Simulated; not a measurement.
Here is a crystal structure:

```yaml
crystal:
  lattice:
    - [2.50137, -0.01421, 0.00636]
    - [-1.26300, 2.11860, 0.00169]
    - [0.12518, 0.11061, 47.07854]
  atoms:
    - { symbol: C, position: [0.99848, 0.99314, 0.78406] }
    - { symbol: C, position: [0.99874, 0.98840, 0.28638] }
    - { symbol: C, position: [0.00295, 0.01259, 0.71354] }
    - { symbol: C, position: [0.99982, 0.00587, 0.21594] }
    - { symbol: C, position: [0.33674, 0.68169, 0.71353] }
    - { symbol: C, position: [0.33360, 0.67500, 0.21592] }
    - { symbol: C, position: [0.66475, 0.32406, 0.78408] }
    - { symbol: C, position: [0.66494, 0.31926, 0.28639] }
```

Summarise the structure in words.

Answer. The element is carbon. The cell holds eight atoms. The neighbours of C are three C in a trigonal planar arrangement at 1.41 to 1.44 Å. The contacts within bonding distance build C layers parallel to (001).

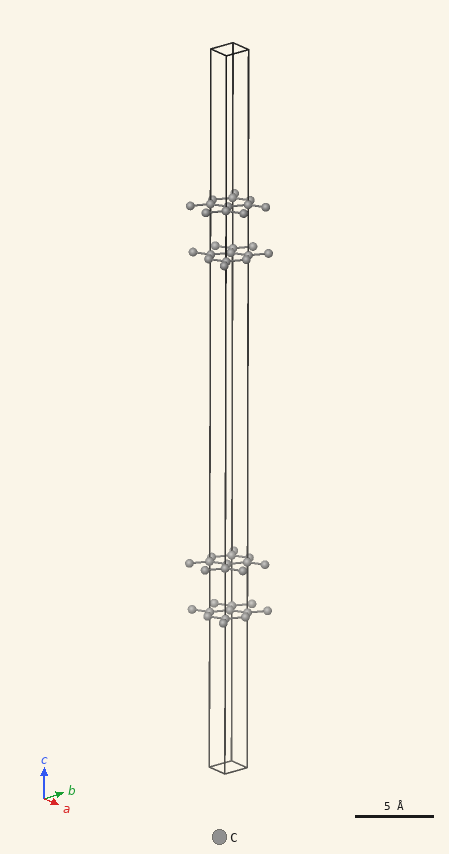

Shown here is a ball-and-stick view of the crystal, taken slightly off an axis. The edges of the simulation cell are marked. Atoms of adjacent cells appear where they bond to atoms in the box.

The structure comes from a structure listed in the Materials Project. The cell was then strained or its atoms displaced on purpose. The atoms were relaxed in a fixed cell with the program, DFT LDA, scalar-relativistic, plane waves, PAW.

A run of the LDA relaxation behind this (8 atoms in its input) took 11 min of wall time on 2 threads of Intel Xeon Platinum 8259CL (Skylake/Cascade Lake), with a peak memory of 1.1 GiB. Launch command: `dft run input.yaml --threads 2 --pin off --max-ram 5120MiB --backend cpu --events-out ev --progress --plain --runs-dir out`. The host was shared, and the program was a development build.
